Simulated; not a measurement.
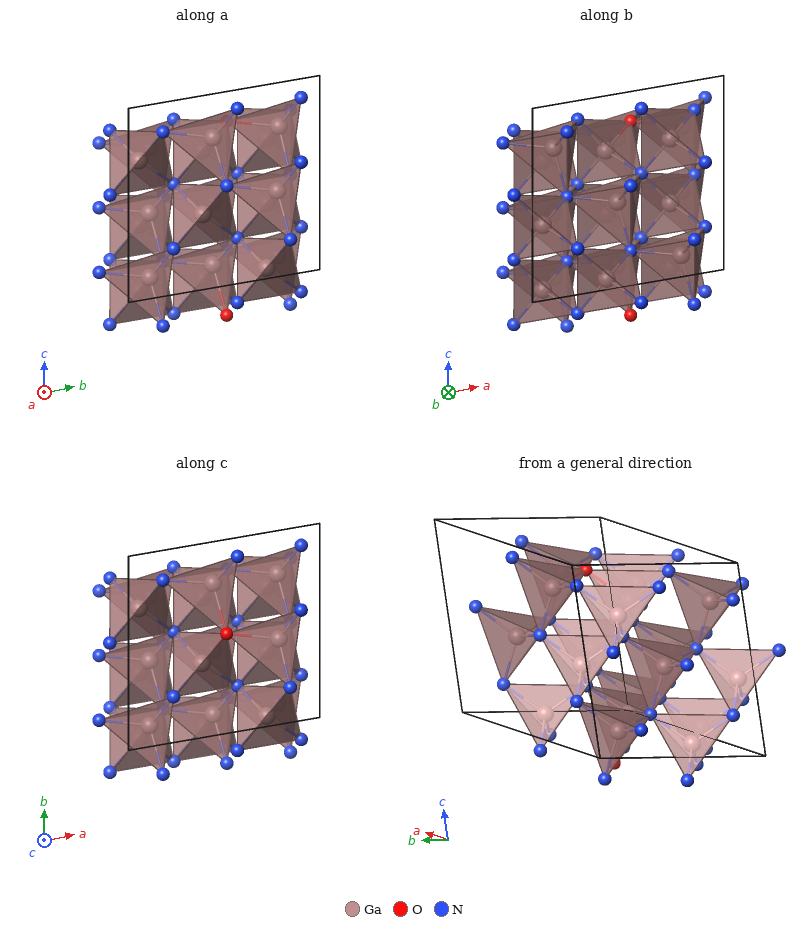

View along the a axis, along the b axis, along the c axis and from a general direction, drawn as a polyhedral model. Lines trace the edges of the simulation cell. A few atoms beyond the faces are included.

Contacts drawn as bonds: Ga–N up to 2.47 Å, Ga–O up to 2.44 Å (cut-off distances).

The composition is Ga$_{18}$N$_{17}$O.

Question: Give the coordination environment of N.

Answer: Four Ga in a tetrahedral arrangement.

Question: What extended units do the bonds make?

Answer: The bonds build a three-dimensional framework.

The structure was taken from a structure listed in the Materials Project, repeated into a supercell with a point defect put in. The atoms were relaxed in a fixed cell with the program, DFT PBE, scalar-relativistic, plane waves, PAW.

Time and hardware: the PBE relaxation behind this (36 atoms in its input) needed 54 s of wall time on 8 threads of Arm Neoverse V1, with a peak memory of 1.9 GiB. The host was shared, so the time is rough. The program was a development build.
